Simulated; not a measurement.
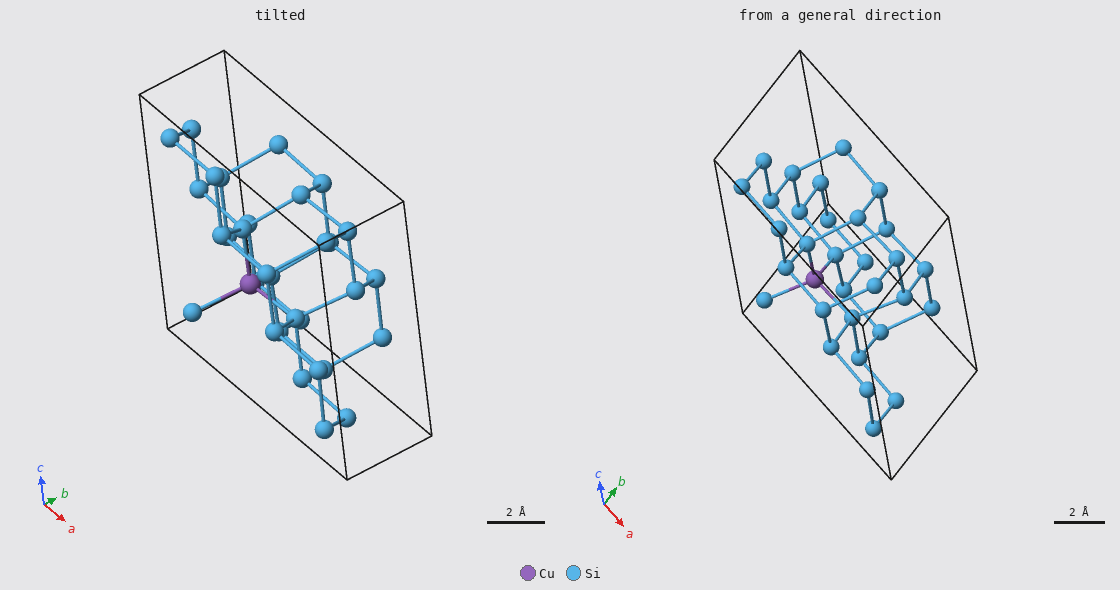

Drawn in the ball-and-stick manner and seen slightly off an axis and from a general direction. The lines enclose the supercell; boundary atoms appear with their images. The host is Si, in a cell of 32 sites, and the cell carries a charge of -1.

Q: What defect is present?

A: Copper on a silicon site (a substitutional impurity). It is bonded to four Si in a tetrahedral arrangement at about 2.3 Å.

Computed with an electronic-structure code, DFT PBEsol, scalar-relativistic, plane waves, PAW. Settings: 420 eV cutoff, a 3×3×3 mesh of k-points, Gaussian smearing of 0.02 eV, collinear spins.

Q: Is the defect spin-polarised?

A: No net moment in this solution.

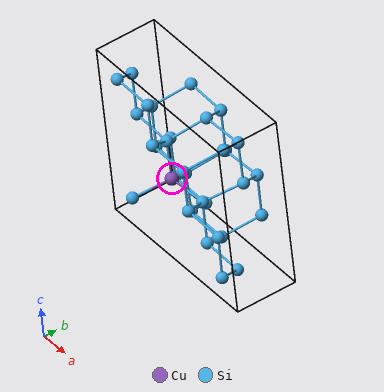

The same cell with a ring at the defect's site.

The atoms were relaxed in the host's cell with the program, DFT PBEsol, scalar-relativistic, plane waves, PAW.

The PBEsol relaxation behind this (32 atoms in its input) took 4.5 min of wall time on 4 threads of Intel Xeon Platinum 8259CL (Skylake/Cascade Lake), with a peak memory of 2.6 GiB. The machine was shared with other jobs. The program was a development build.
